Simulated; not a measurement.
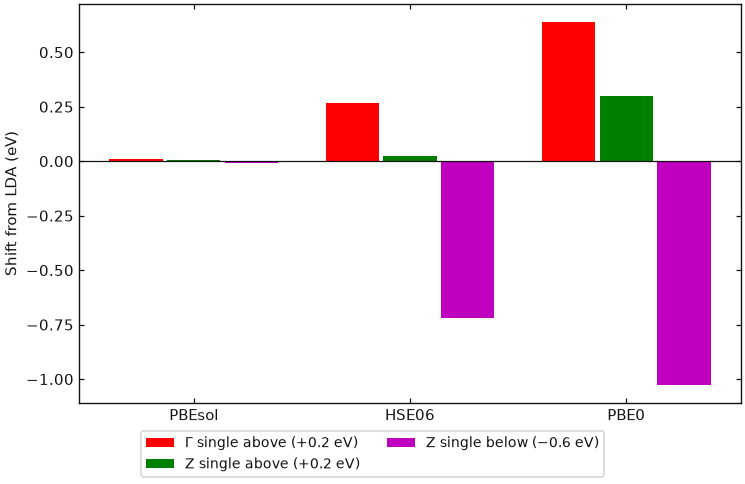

Levels near the Fermi level of NbRu, space group P4/mmm (No. 123), 2 atoms in the cell (a = 3.000 Å, c = 3.380 Å (tetragonal axes)), a metal, by four methods on one cell, as shifts from LDA. Each level is counted from the Fermi level of its run and named by k point, degeneracy (spin aside) and side; the legend gives its LDA energy.

Q: Which method departs most from LDA, and how?

A: PBE0: it moves Γ single above by +0.64 eV, Z single above by +0.30 eV and Z single below by −1.03 eV. Exact exchange pushes filled levels down from the Fermi level and so widens the occupied bands.

```csv
method,Γ single above (eV),Z single above (eV),Z single below (eV)
LDA,0.24,0.17,−0.64
PBEsol,0.25,0.17,−0.64
HSE06,0.51,0.19,−1.36
PBE0,0.88,0.47,−1.66
```

Settings. LDA: built-in PAW, 9×9×8 k mesh, 420 eV cutoff, Fermi-Dirac smearing of 0.05 eV. PBEsol: built-in PAW, 9×9×8 k mesh, 420 eV cutoff, Fermi-Dirac smearing of 0.05 eV. HSE06: built-in PAW, 6×6×6 k mesh, 420 eV cutoff, Fermi-Dirac smearing of 0.05 eV. PBE0: built-in PAW, 6×6×6 k mesh, 420 eV cutoff, Fermi-Dirac smearing of 0.05 eV. No run carries moments or holds spin-orbit coupling.

The PAW data sets were made with another functional. HSE06 and PBE0: the k mesh is thin for exact exchange. PBE0: unscreened exact exchange wrongly thins out the states at the Fermi level of a metal. The meshes or smearings differ, which moves the Fermi levels.

Wall-clock times with 2 atoms in the input: LDA single point, 1.2 s on 2 threads; PBEsol single point, 2.2 s on one thread; HSE06 single point, 15 s on one NVIDIA H100 GPU, with 2 threads; PBE0 single point, 28 s on one NVIDIA H100 GPU, with 2 threads. They ran on 1 to 2 threads of various AMD EPYC and Intel Xeon processors, plus one NVIDIA H100 GPU for 2 of the runs. This isn't a like-for-like benchmark. The hosts were shared, and the program was a development build.
